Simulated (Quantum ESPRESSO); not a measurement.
# A series of single points on TiTe$_{2}$

System: TiTe$_{2}$ (P-3m1, 3 atoms in the cell).
Method: Kohn-Sham DFT of a periodic cell, r2SCAN, SG15 PBE 1.2, no spin polarisation (Quantum ESPRESSO 7.5).

The 7 runs differ only in the geometry, by an even scaling of the cell at fixed fractional positions. The structure derives from an entry of the Crystallography Open Database.

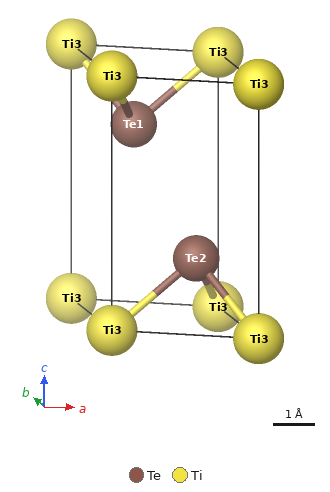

Figure 1. The structure of run 4 (ball-and-stick view of the cell of the calculation, seen slightly off an axis; atoms are numbered from 1 in the order of the input). An atom can appear more than once, as a periodic image.

## Input of run 4
```
&CONTROL
  calculation = 'scf'
  prefix = 'pwscf'
  outdir = './tmp'
  pseudo_dir = './pseudo'
  tstress = .true.
  disk_io = 'nowf'
/
&SYSTEM
  ibrav = 0
  nat = 3
  ntyp = 2
  ecutwfc = 70
  nbnd = 31
  input_dft = 'r2scan'
  occupations = 'smearing'
  smearing = 'fd'
  degauss = 0.00367493
  nosym = .true.
  nr1 = 48
  nr2 = 48
  nr3 = 72
/
&ELECTRONS
  conv_thr = 1d-08
  electron_maxstep = 120
  mixing_beta = 0.5
/
ATOMIC_SPECIES
Te   127.6000 Te_ONCV_PBE-1.2.upf
Ti    47.8670 Ti_ONCV_PBE-1.2.upf
CELL_PARAMETERS angstrom
   3.7770000000    0.0000000000    0.0000000000
  -1.8885000000    3.2709779501    0.0000000000
   0.0000000000    0.0000000000    6.4980000000
ATOMIC_POSITIONS crystal
Te     0.3333333333    0.6666666667    0.7372000000
Te     0.6666666667    0.3333333333    0.2628000000
Ti     0.0000000000    0.0000000000    0.0000000000
K_POINTS automatic
4 4 2 0 0 0
```

Command:
```bash
OMP_NUM_THREADS=1 mpirun -n 2 pw.x -nk 2 -in pw.in > pw.out
```

Run 3 differs from it as follows:
```diff
-   3.7770000000    0.0000000000    0.0000000000
-  -1.8885000000    3.2709779501    0.0000000000
-   0.0000000000    0.0000000000    6.4980000000
+   3.7516502429    0.0000000000    0.0000000000
+  -1.8758251215    3.2490244165    0.0000000000
+   0.0000000000    0.0000000000    6.4543879477
```

## Results, with one run withheld

```csv
run,volume per atom (Å³),"free energy per atom, from the lowest run given (meV)",pressure (GPa)
1,25.154,25.62,5.10
2,25.689,11.58,3.31
3,26.225,?,?
4,26.760,0.00,0.24
5,27.295,1.41,−1.08
6,27.830,6.99,−2.27
7,28.365,16.34,−3.33
```

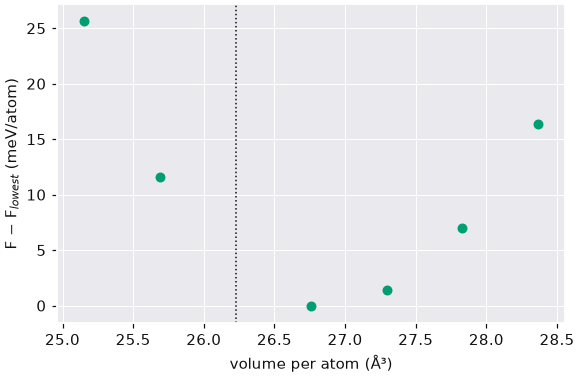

Figure 2. Free energy per atom of the runs given; the dotted line marks run 3.

Fit the runs given and predict run 3.

A cubic polynomial in V^(−2/3) (the Birch–Murnaghan form), fitted to the 6 runs given, misses them by under 0.01 meV per atom. With x = V^(−2/3) − 0.11164 Å⁻², it reads F = −0.055113 + 275.29 x + 1.0344e+06 x² + 7.3088e+05 x³ (meV per atom). At run 3 it gives 3.22 meV per atom, and the run itself gives 3.22. The slope of the fit gives a pressure −dF/dV of 1.70 GPa there, and the run prints 1.70 GPa. The fit has its minimum at 26.856 Å³ per atom, where V d²F/dV² gives 68.2 GPa. Cell shape and fractional positions are held, so this is the stiffness under even scaling; the relaxed bulk modulus wasn't computed and can be far lower in a crystal of layers, chains or molecules like this one.

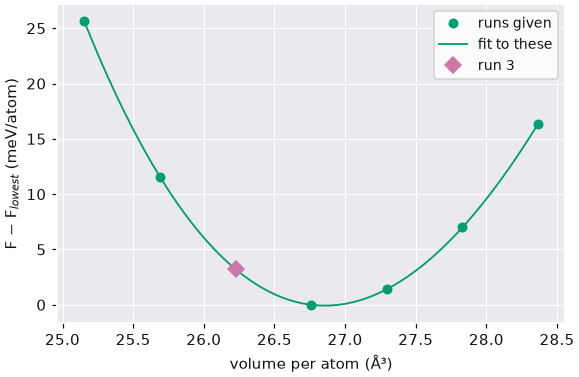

Figure 3. The fit and the withheld run.

## Some lines of the output (run 3)
```
[...]
     total energy              =    -463.44151285 Ry
     total energy              =    -463.44491116 Ry
     total energy              =    -463.45181511 Ry
     total energy              =    -463.45423265 Ry
     total energy              =    -463.45423157 Ry
     total energy              =    -463.45433565 Ry
     total energy              =    -463.45433706 Ry
     total energy              =    -463.45433709 Ry
     total energy              =    -463.45433712 Ry
     the Fermi energy is    11.3966 ev
!    total energy              =    -463.45433714 Ry
     The total energy is F=E-TS. E is the sum of the following terms:
     Computing stress (Cartesian axis) and pressure
          total   stress  (Ry/bohr**3)                   (kbar)     P=       16.96
```

Notes: Further notes kept with the run: potentials made for another functional. Points of doubt noted for this run: coarse mesh; potentials made for another functional. The k-point mesh may be coarse for a cell of this size, so the results may not be converged.

Cost: 7 timed runs behind this (r2SCAN single point; inputs of 3 atoms) needed 1.9 to 2.5 min of wall time each (median 2.1 min), on 2 MPI ranks of Arm Neoverse V2. The hosts were shared with other jobs, which can slow a run.
